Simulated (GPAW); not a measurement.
# MoSe₂: what the fields show

Input

```
from ase.dft.bandgap import bandgap
from ase.io import write
from ase.spacegroup import crystal
from ase.units import Bohr, GPa
from gpaw import GPAW, PW, setup_paths
from gpaw.elf import elf_from_dft_calculation

setup_paths.insert(0, '.')

# Mo 2c
# Se 4f
atoms = crystal(['Mo', 'Se'],
                basis=[[0.6666666667, 0.3333333333, 0.75],
                       [0.6666666667, 0.3333333333, 0.375]],
                spacegroup=194, setting=1,  # P6_3/mmc
                cellpar=[3.288, 3.288, 12.9, 90.0, 90.0, 120.0],
                primitive_cell=True)

calc = GPAW(mode=PW(510),
            xc='PBEsol',
            kpts={'size': (5, 5, 1), 'gamma': True},
            occupations={'name': 'fermi-dirac', 'width': 0.01},
            nbands=46,
            convergence={'density': 1e-05, 'energy': 1e-05},
            maxiter=150,
            txt='gpaw.txt')
atoms.calc = calc
energy = atoms.get_potential_energy()
forces = atoms.get_forces()
stress = atoms.get_stress()
calc.write('gs.gpw')
write('result.traj', atoms)
print(f'Energy: {energy:.6f} eV')
print('Forces (eV/A):')
print(forces.round(4))
print('Stress (GPa):', (stress / GPa).round(3))
print('Fermi level:', round(calc.get_fermi_level(), 4), 'eV')
print(f'Gap: {bandgap(calc)[0]:.4f} eV, direct: {bandgap(calc, direct=True)[0]:.4f} eV')

# fields on the real-space grid
write('density.cube', atoms, data=calc.get_pseudo_density() * Bohr**3)
write('potential.cube', atoms, data=calc.get_electrostatic_potential())
write('elf.cube', atoms, data=elf_from_dft_calculation(calc).data)
```

Run with:

```sh
gpaw-setup -f PBEsol Mo Se
OMP_NUM_THREADS=1 python run.py
```

Below, planes, directions and counts refer to the conventional cell (a = 3.29 Å, b = 3.29 Å, c = 12.90 Å, α = 90.00°, β = 90.00°, γ = 120.00°).

Space group P6₃/mmc; not relaxed (largest force 0.8 eV/Å); computed pressure about 3 GPa in this cell.

These are results of Kohn-Sham DFT of a periodic cell, PBEsol, PAW data sets made by gpaw-setup for the functional in GPAW 26.7.0, not measurements.

In a PAW calculation such maps are meaningful between the atoms, not at the nuclei.

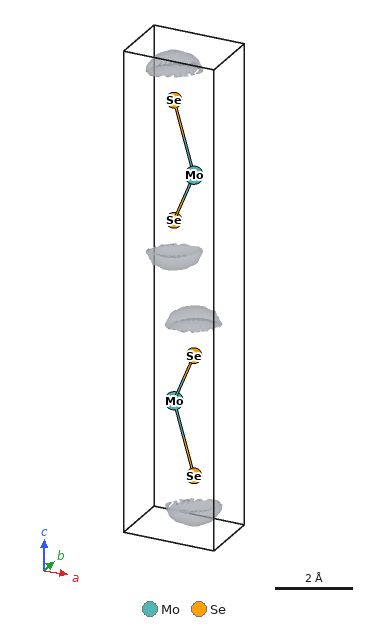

Figure 1. Isosurface of the electron localisation function at 0.8 (grey), seen slightly off an axis. Core shells and regions of very low density are left out. Sticks mark near contacts.

Question: What do the ELF domains correspond to?

Answer: The surface consists of four lobes on Se, pointing away from the bonds (lone pairs), counted in one cell of 6 atoms. Regions shared between cells count once. Profiles from the grid: Mo–Se (2.49 Å): the ELF is about 0.50 at the midpoint.

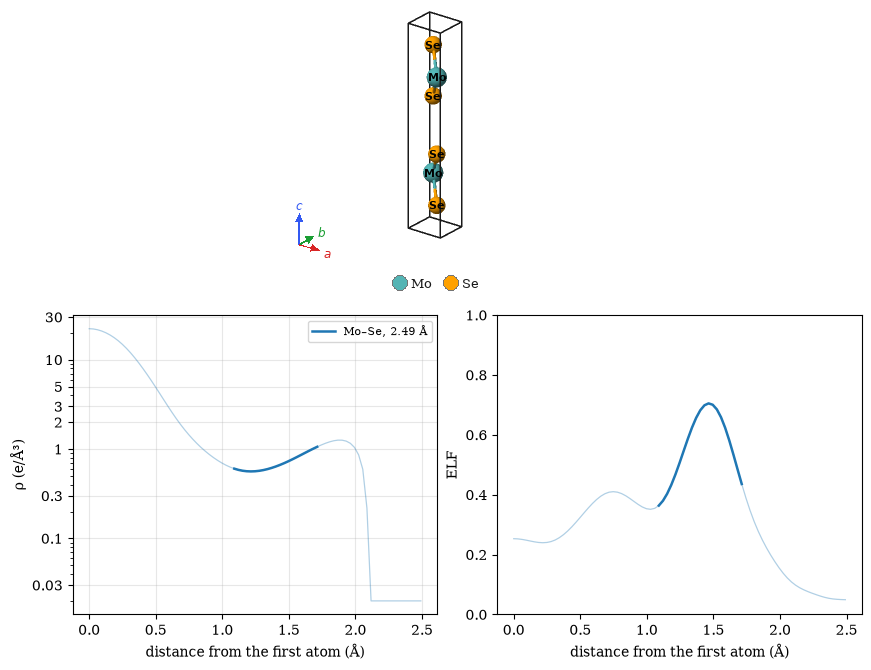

Figure 2. Valence electron density and electron localisation function along straight lines between neighbouring atoms. Thin, pale parts lie inside the atomic spheres. The structure is drawn too.

Question: What can be read from the curves?

Answer: Mo–Se (2.49 Å): ρ is about 0.56 e/Å³ halfway; the ELF is about 0.50 at the midpoint.

Question: Does the calculation make it a metal, or give it a gap?

Answer: It is gapped, with a Kohn–Sham gap of 0.83 eV on the k-point mesh (the band edges may lie off the mesh, which would make the gap smaller).

Timing: the GPAW run behind this (6 atoms in its input) took 20 s (wall time) on one thread of Arm Neoverse V2. The host was shared with other jobs, which can slow a run.
